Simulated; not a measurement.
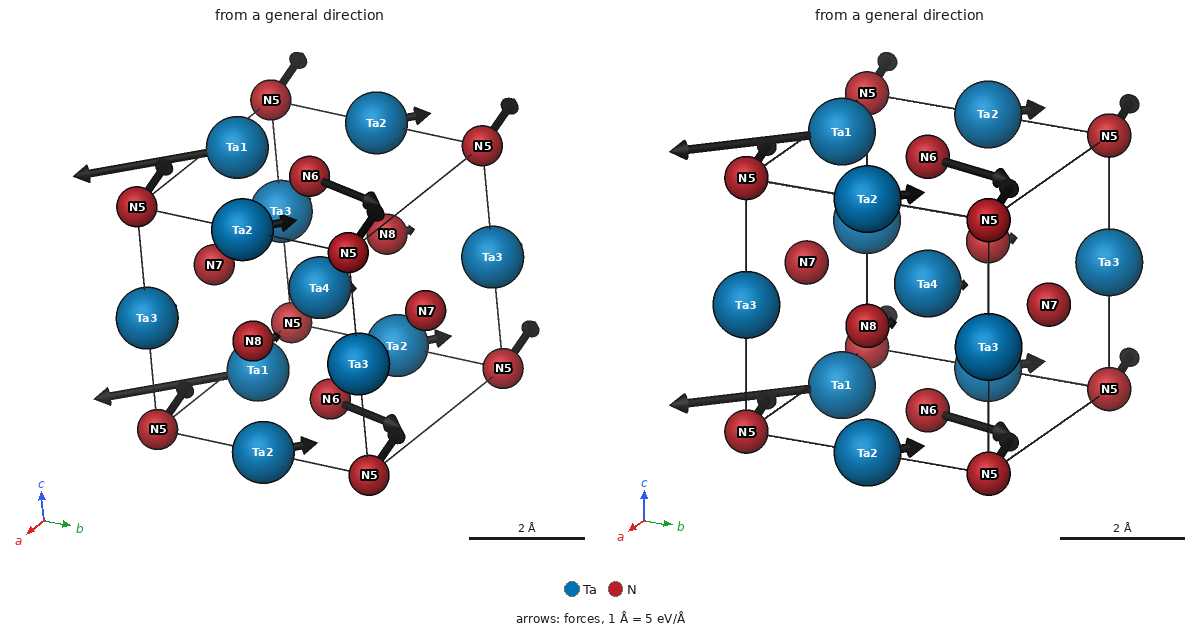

Drawn in the spheres-only manner and seen from two general directions. The frame is the simulation cell; atoms at its boundary are shown with their periodic copies. The arrows are the computed forces on the atoms.

System: TaN. Results below were computed with DFT PBEsol, scalar-relativistic, plane waves, PAW; the settings were cutoff 420 eV, a 14×14×14 mesh of k-points, Gaussian smearing of 0.15 eV, no spin polarisation.

### Has this structure been optimised to equilibrium?

No. The atoms still feel forces of up to about 12 eV/Å, far above a usual threshold of 0.01 to 0.03 eV/Å.

### Where does the largest force act?

Ta1, about 12 eV/Å.

Starting structure: a structure as deposited in the Crystallography Open Database. The cell was then strained or its atoms displaced on purpose. It was run through an electronic-structure code as a DFT input.

Time and hardware: the PBEsol single point behind this (8 atoms in its input) took 3 min of wall time on one thread of Arm Neoverse V1, with a peak memory of 1.2 GiB. The host was shared with other jobs. The program was a development build.
